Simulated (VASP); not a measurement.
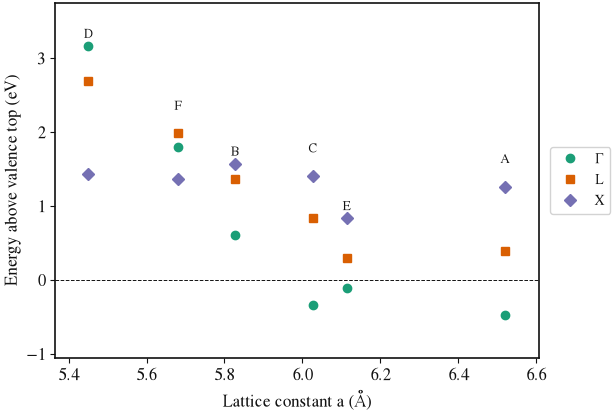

Lowest conduction level at each named k point, counted from the valence-band top at Γ, for six zincblende crystals against the lattice constant, each in its database cell. A negative value at Γ means that the s-like level, then filled, lies under the p-like triplet: the bands are inverted and there is no gap. All by VASP with LDA, without spin-orbit coupling, no moments; potentials: VASP PAW LDA potentials, release 64 (P, Al); VASP PAW LDA potentials, release 64 (Al, As); VASP PAW LDA potentials, release 64 (In_d, P); VASP PAW LDA potentials, release 64 (In_d, As); VASP PAW LDA potentials, release 64 (Ga_d, Sb); VASP PAW LDA potentials, release 64 (In_d, Sb).

Which letter is which compound? They are AlP, GaSb, InP, AlAs, InSb and InAs.

A is InSb; B is InP; C is InAs; D is AlP; E is GaSb; F is AlAs.

Does the value at Γ follow the lattice constant?

Loosely: it tends to fall by about 3.4 eV per Å (correlation −0.89). More than one element changes from compound to compound, so size isn't the only cause. The lowest value is −0.48 eV (InSb) and the highest 3.16 eV (AlP).

With the valence top at Γ, which of these have their lowest conduction level there too?

InP (direct among these points); AlP has it at X and AlAs has it at X. InAs, GaSb and InSb are inverted, with no gap.

```csv
compound,a (Å),k mesh,Γ (eV),L (eV),X (eV)
AlP,5.451,12×12×12,3.16,2.69,1.43
AlAs,5.682,8×8×8,1.80,1.98,1.36
InP,5.827,10×10×10,0.60,1.37,1.57
InAs,6.026,12×12×12,−0.34,0.83,1.40
GaSb,6.115,10×10×10,−0.11,0.30,0.83
InSb,6.521,10×10×10,−0.48,0.39,1.26
```

Spin-orbit coupling is left out, which matters for Sb, In and As. LDA, GGA and most meta-GGA functionals understate gaps. InP, InAs and InSb: the cell was derived from a database entry in an earlier step, so it needn't be the measured one. AlAs: the cell was relaxed beforehand with PBEsol. Measured InAs has a positive gap at its own volume; this functional understates it. Measured GaSb has a positive gap at its own volume; this functional understates it. Measured InSb has a positive gap at its own volume; this functional understates it. The cells aren't all at rest for this functional, so they lie at different pressures.

Run times: 6 timed runs behind this (inputs of 2 atoms) took 14 s to 6.5 min of wall time each (median 60 s), on one MPI rank of various AMD EPYC and Intel Xeon processors. For example: LDA single point (2 runs), 14 to 17 s each; LDA band structure (3 runs), 32 s to 1.7 min each. Launch command: `mpirun -np 1 vasp_std > vasp.out`. Each time covers all that its run computed. The hosts were shared, so the times are rough.
